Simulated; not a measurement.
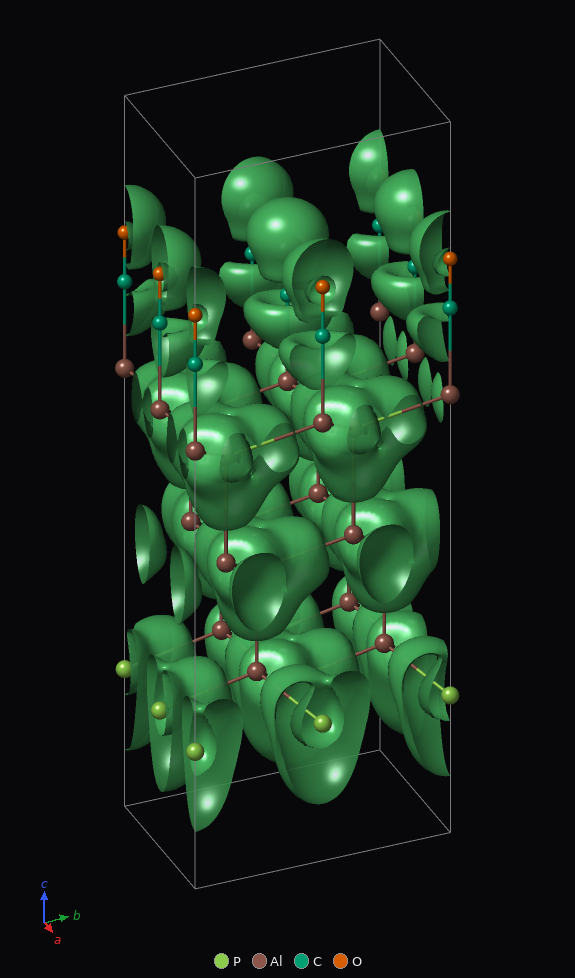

Al3P3CO (slab). Isosurface of the electron localisation function at 0.7 (green), seen slightly off an axis. Core shells and regions of very low density are left out. Sticks mark near contacts.

Relaxed with some atoms held in place (force components of up to 0.9 eV/Å remain on those).

Method: DFT r2SCAN, scalar-relativistic, plane waves, PAW.

Core electrons are frozen (PAW), and the valence fields are smoothed inside the atomic spheres.

**Identify the bonds, lone pairs and shells in this picture.**

At this value the surface marks out one lobe of the valence shell of C pointing towards Al (polar bonds), one region on O in which the atom's valence shell and bonds are merged and three regions on P in which the atom's valence shell and bonds are merged, counted in one cell of 8 atoms. Counts are for one cell; the picture repeats the cell along the surface. Along the contacts the grid gives the following. C–O (1.15 Å): the ELF peaks at about 0.85 between the atoms. Al–C (2.02 Å): the ELF peaks at about 0.95 between the atoms.

Time and hardware: the r2SCAN relaxation behind this (8 atoms in its input) took 59 s of wall time on 2 threads of Intel Xeon 6975P-C (Granite Rapids), with a peak memory of 1.4 GiB. The host was shared with other jobs. The program was a development build.
